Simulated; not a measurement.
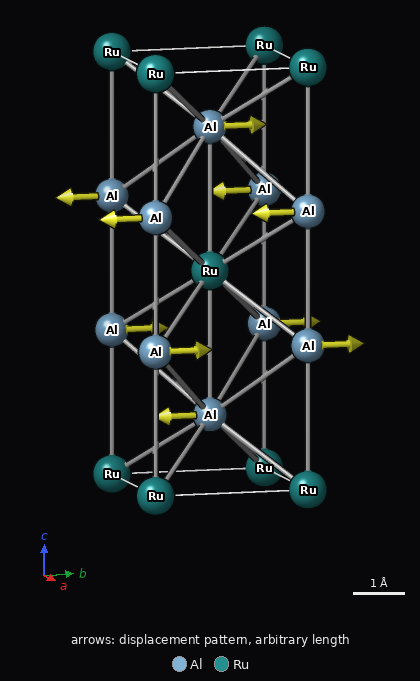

Normal modes of crystalline Al2Ru, at the zone centre. The optical levels lie at 250, 261 (×2), 330 (×2), 443 cm⁻¹. One mode is drawn. The yellow arrows give the relative displacements of the atoms. The picture is a ball-and-stick view of the conventional cell (2 times the calculation's cell), seen slightly off an axis. Lengths and directions refer to the drawn axes.

Theory: DFT PBEsol, scalar-relativistic, plane waves, PAW. Settings: plane-wave cutoff 420 eV; k-point mesh 18 × 18 × 18; occupations fermi dirac; smearing width 0.15 eV; no spin polarisation.

The frequencies depend somewhat on the k-mesh and the smearing.

### To which level does it belong?

The level at 330 cm⁻¹. This is the E_g mode (doubly degenerate; one member of the set is drawn), optical level 3 of 4, counted from below, Raman-active by symmetry. The Ru atoms stay at rest; all motion is along b; atoms of one kind move against one another, with no net shift of their sublattice.

Time and hardware: a run of the PBEsol phonon calculation behind this needed 4.3 min of wall time on one thread of Arm Neoverse V2, with a peak memory of 1.7 GiB. The host was shared, and the program was a development build.
